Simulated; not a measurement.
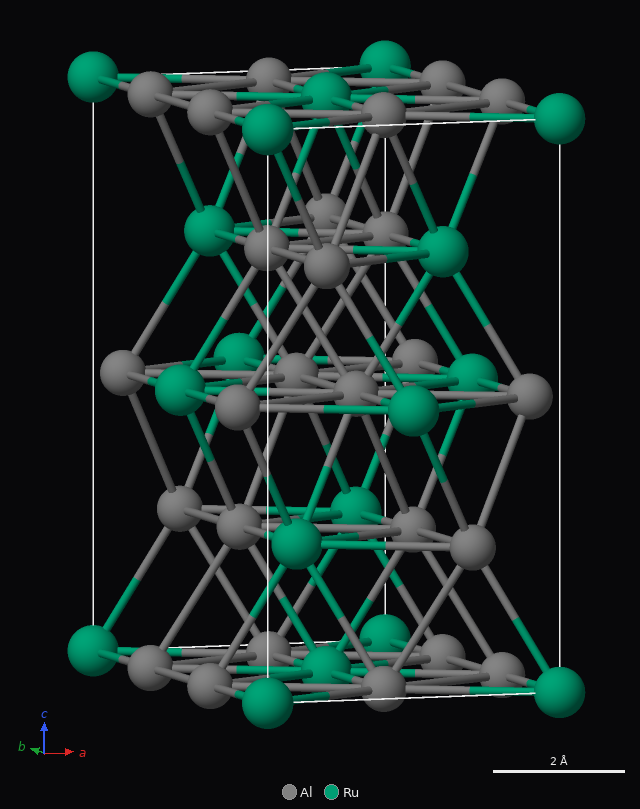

A ball-and-stick rendering, viewed slightly off an axis. Lines trace the edges of the conventional unit cell. Cell: a = 4.74 Å, b = 8.05 Å, c = 8.84 Å, α = 90.00°, β = 90.00°, γ = 90.00°.

Its origin is a structure listed in the Materials Project. Earlier steps of the study may have refined or changed the cell and positions. The program was used for an electronic-structure calculation on it.

Summary of the structure:

Answer. The stoichiometry is Al₂Ru. It belongs to space group Fddd (No. 70) and has a face-centred orthorhombic lattice. It has 24 atoms to the cell (16 Al, 8 Ru). Each Al has five Al and five Ru (about 2.6 to 2.8 Å to Al, 2.6 to 2.7 Å to Ru). Ru bonds to ten Al at about 2.6 to 2.7 Å. The bonds build a three-dimensional framework.

Level of theory and settings: unnamed code, DFT r2SCAN, scalar-relativistic, plane waves, PAW, a 500 eV plane-wave basis, k-points about 0.17 Å⁻¹ apart, Gaussian smearing of 0.01 eV, no spin polarisation.

What does the calculation say: metal or gapped?

Answer. A semiconductor at this level, with a gap of 0.16 eV, indirect.

Predict the Bader charges.

Answer. Al +1.70 e; Ru -3.39 e.

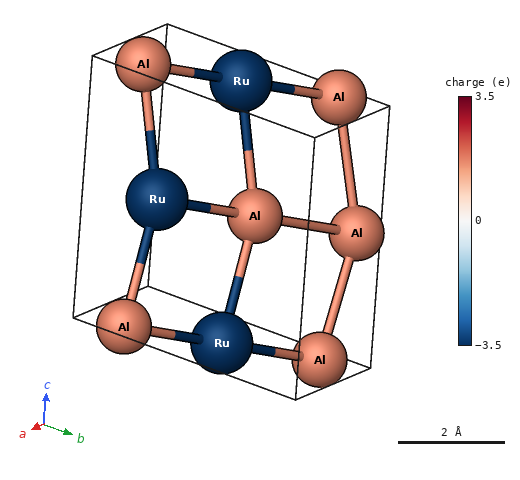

The atoms coloured by those charges. The run's cell of 6 atoms is drawn in a reduced setting, so axes and origin can differ from the first picture.

Are forces and stress small enough to call this relaxed?

Answer. No. The largest force is 0.03 eV/Å. The pressure is -3.8 GPa, so the cell would contract.

Run time: the r2SCAN single point behind this (6 atoms in its input) took 4 min of wall time on one thread of Intel Xeon Platinum 8259CL (Skylake/Cascade Lake), with a peak memory of 1.2 GiB. The command was `dft run input.yaml --threads 1 --pin off --max-ram 2560MiB --backend cpu --events-out ev --progress --plain --runs-dir out`. The host was shared, and the program was a development build.
